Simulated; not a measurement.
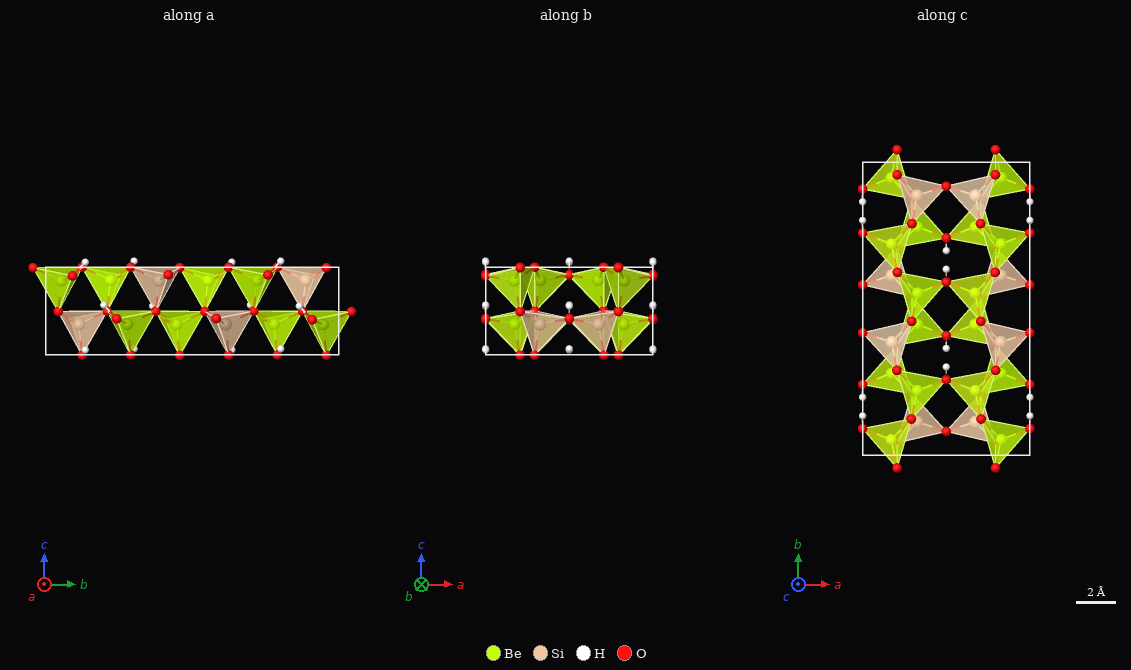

The structure above is drawn in polyhedral style and viewed along the a axis, along the b axis and along the c axis. Thin lines show the conventional unit cell, with boundary atoms drawn in all their periodic places. A few atoms beyond the faces are included.

The composition is Be$_{4}$Si$_{2}$H$_{2}$O$_{9}$.

What lies around Be?

Each Be has four O in a tetrahedral arrangement at about 1.6 Å.

To which atoms is each Si bonded?

Each Si has four O in a tetrahedral arrangement at about 1.6 Å.

Is the bonded network molecular, chain-like, layered or three-dimensional?

The bonds build a three-dimensional framework.

How are the polyhedra built and linked?

The polyhedra are BeO4 tetrahedra and SiO4 tetrahedra; they share corners.

The structure comes from a structure as deposited in the Crystallography Open Database. The atoms were relaxed in a fixed cell with DFT, PBE, plane-wave PAW, scalar-relativistic.

Cost: a run of the calculation behind this (34 atoms in its input) needed 2.6 min (wall time) on one thread of Intel Xeon Platinum 8488C (Sapphire Rapids). The host was shared, and the program was a development build.
